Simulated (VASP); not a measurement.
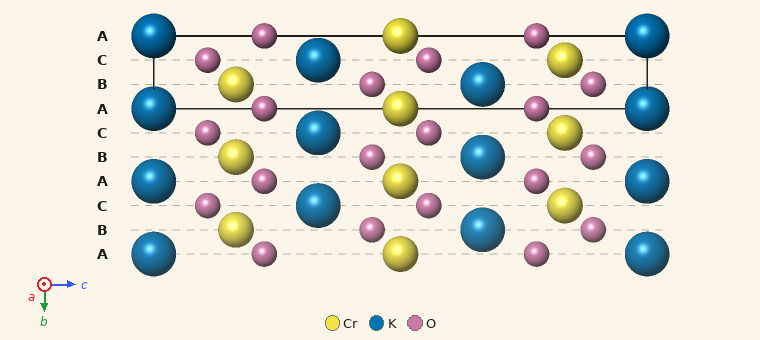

Projection along an edge of the hexagonal mesh, stacking direction c to the right. The dashed lines mark the three columns A (0, 0), B (1/3, 2/3) and C (2/3, 1/3). The sequence starts with the first layer at or above the cell's origin.

System KCrO2; source of the atomic positions: an entry of the Crystallography Open Database, as set up for an electronic-structure calculation.

Q: Give the sequence of layers in one repeat, with element and column.

A: K(A) – O(C) – Cr(B) – O(A) – K(C) – O(B) – Cr(A) – O(C) – K(B) – O(A) – Cr(C) – O(B) (twelve layers in 17.89 Å).

Q: How are the O layers alone stacked?

A: O layers alone: CABCAB, the cubic type.

Q: Which positions between or in the O layers do the other atoms fill?

A: Cr: three octahedral sites; K: three octahedral sites, counted in one hexagonal cell.

Q: What short polytype symbol fits?

A: Polytype symbol O3, Delmas's symbol (site of K and number of slabs in the repeat).

Heights of the layers:

```csv
layer,atoms (column),height (Å),to next (Å)
1,K(A),0.00,1.95
2,O(C),1.95,1.03
3,Cr(B),2.98,1.03
4,O(A),4.01,1.95
5,K(C),5.96,1.95
6,O(B),7.92,1.03
7,Cr(A),8.95,1.03
8,O(C),9.97,1.95
9,K(B),11.93,1.95
10,O(A),13.88,1.03
11,Cr(C),14.91,1.03
12,O(B),15.94,1.95
```

The PBE single point behind this (4 atoms in its input) needed 7.1 min of wall time on one MPI rank of Intel Xeon 6975P-C (Granite Rapids). Launch command: `mpirun -np 1 vasp_std > vasp.out`. The host was shared with other jobs, which can slow a run.
